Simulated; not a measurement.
```
Sn O
1.0
     3.09884    0.00000    0.00000
    -1.54942    2.68368    0.00000
     0.00000    0.00000   10.27019
Sn O
2 4
Direct
  0.00000 0.00000 0.50000
  0.00000 0.00000 0.00000
  0.66667 0.33333 0.39709
  0.66667 0.33333 0.10291
  0.33333 0.66667 0.60291
  0.33333 0.66667 0.89709
```

Space group P6₃/mmc; a cell that goes back to a database of computed crystals (as listed there, or changed since), not necessarily the ambient phase; not relaxed (largest force 0.5 eV/Å).

Method: DFT LDA+D3(BJ), scalar-relativistic, plane waves, PAW.

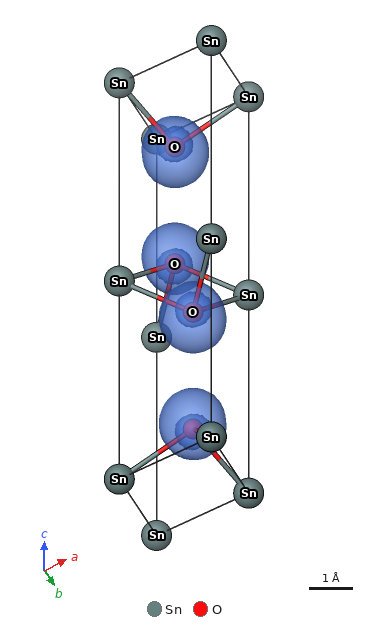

SnO2. Isosurface of the ELF at 0.75 (blue), seen at an oblique angle. Core shells and regions of very low density are left out. Sticks mark near contacts.

Q: Describe the localisation domains.

A: The surface consists of four regions wrapped around O (the valence shell of each), counted in one cell of 6 atoms. Regions shared between cells count once. Profiles from the grid: Sn–O (2.08 Å): the ELF peaks at about 0.80 in the valence shell of O, 0.6 Å from its nucleus, and is about 0.25 at the midpoint: no shared electron pair shows on this line.

Q: Does the calculation make it a metal, or give it a gap?

A: It is gapped, with a Kohn–Sham gap of 2.5 eV on the k-point mesh (the band edges may lie off the mesh, which would make the gap smaller).

Cost: the LDA+D3(BJ) single point behind this (6 atoms in its input) needed 27 s of wall time on one thread of Arm Neoverse N1, with a peak memory of 0.42 GiB. Launch command: `dft run input.yaml --threads 1 --pin off --max-ram 2048MiB --backend cpu --events-out ev --progress --plain --runs-dir out`. The host was shared, and the program was a development build.
